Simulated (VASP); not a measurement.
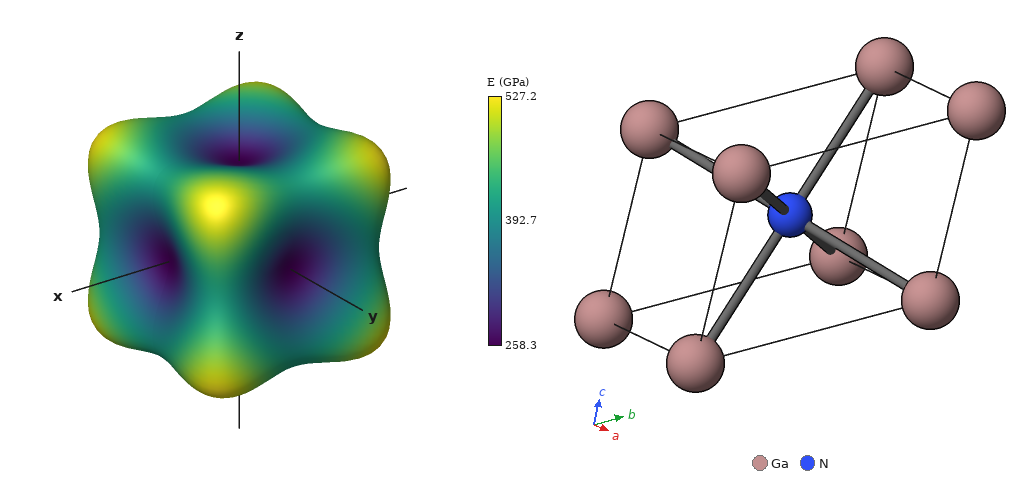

The plot gives the computed Young's modulus as a surface whose radius and colour give its value in each direction for GaN, space group Fm-3m (No. 225). The cell is drawn beside the plot.

Starting cell:
```yaml
crystal:
  lattice:
    - [0.00000, 2.11229, 2.11229]
    - [2.11229, 0.00000, 2.11229]
    - [2.11229, 2.11229, 0.00000]
  atoms:
    - { symbol: Ga, position: [0.00000, 0.00000, 0.00000] }
    - { symbol: N, position: [0.50000, 0.50000, 0.50000] }
```

Computed with VASP 6.6.1: plane-wave DFT, no spin polarisation; elastic constants in Voigt order on the axes of the given cell. Level: r2SCAN.

```csv
setting,value
k mesh,18×18×18
occupations,Gaussian
smearing width,0.02 eV
potentials,"VASP PAW PBE potentials, recommended"
wave cutoff,700 eV
read at,relaxed cell
```

The cell shown is the relaxed one, at which the result was read.

**Between which limits does E lie over all directions?**

Over all directions E runs from 258 to 527 GPa, a ratio of 2.0.

**What is E along the Cartesian axes and along their diagonal?**

E is 258 GPa along x, y and z alike, and 527 GPa along the body diagonal x + y + z.

The computed values:

Stiffness matrix C (GPa), Voigt order:
|  | xx | yy | zz | yz | xz | xy |
| --- | --- | --- | --- | --- | --- | --- |
| xx | 374.2 | 179.1 | 179.1 | 0.0 | 0.0 | 0.0 |
| yy | 179.1 | 374.2 | 179.1 | 0.0 | 0.0 | 0.0 |
| zz | 179.1 | 179.1 | 374.2 | 0.0 | 0.0 | 0.0 |
| yz | 0.0 | 0.0 | 0.0 | 231.2 | 0.0 | 0.0 |
| xz | 0.0 | 0.0 | 0.0 | 0.0 | 231.2 | 0.0 |
| xy | 0.0 | 0.0 | 0.0 | 0.0 | 0.0 | 231.2 |

Time and hardware: the r2SCAN elastic-constant run behind this (2 atoms in its input) took 3.2 h on one MPI rank of Intel Xeon 6975P-C (Granite Rapids). Launch command: `mpirun -np 1 vasp_std > vasp.out`. The host was shared with other jobs.
